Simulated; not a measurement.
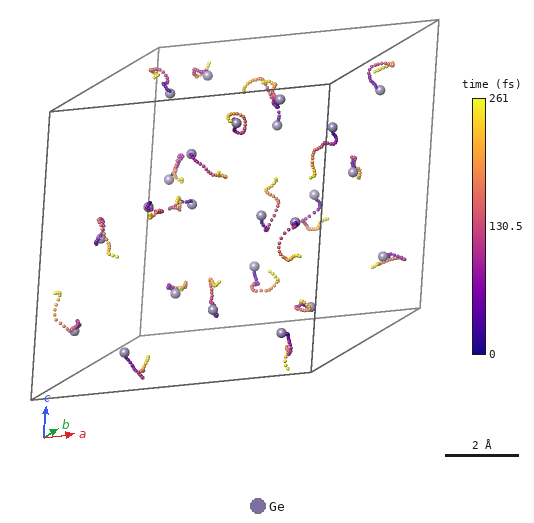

Molecular dynamics of a 24-atom cell of Ge, 261 fs long. It starts from the last geometry of an earlier run, with fresh velocities. Dots mark each atom's position at evenly spaced times, coloured by time; spheres stand at the starting positions. Seen slightly off an axis in the simulation cell.

Computed with DFT PBEsol, scalar-relativistic, plane waves, PAW. Set-up: plane-wave cutoff 420 eV; k-point mesh 2 × 2 × 2; Fermi-Dirac smearing 0.233 eV; volume 1.12 times that of the reference cell; Langevin thermostat (NVT); set temperature 2700 K; time step 3 fs; friction 0.02 per fs.

Question: What do the traces tell about the motion?

Answer: Root-mean-square distances from the starting positions over the second half, with the common drift of all atoms taken out: Ge 0.83 Å. That is a large part of the typical shortest distance between atoms in the first frame, about 2.6 Å and still growing: the atoms leave their places as in a liquid. Over the second half the temperature averages 2715 K (spread ±261 K). The potential energy still changes at the end, so equilibrium isn't shown. The potential energy in the second half lies on average 172 meV per atom above the first frame. The mean pressure there is 6.6 GPa.

Limits of the set-up: the k-point mesh may be coarse for a cell with partly filled bands.

The PBEsol dynamics run behind this (24 atoms in its input) took 11 min of wall time on 4 threads of AMD EPYC 9R14 (Zen 4), with a peak memory of 2.4 GiB. Command: `dft run input.yaml --threads 4 --pin off --max-ram 9216MiB --backend cpu --events-out ev --progress --plain --runs-dir out`. The host was shared, and the program was a development build.
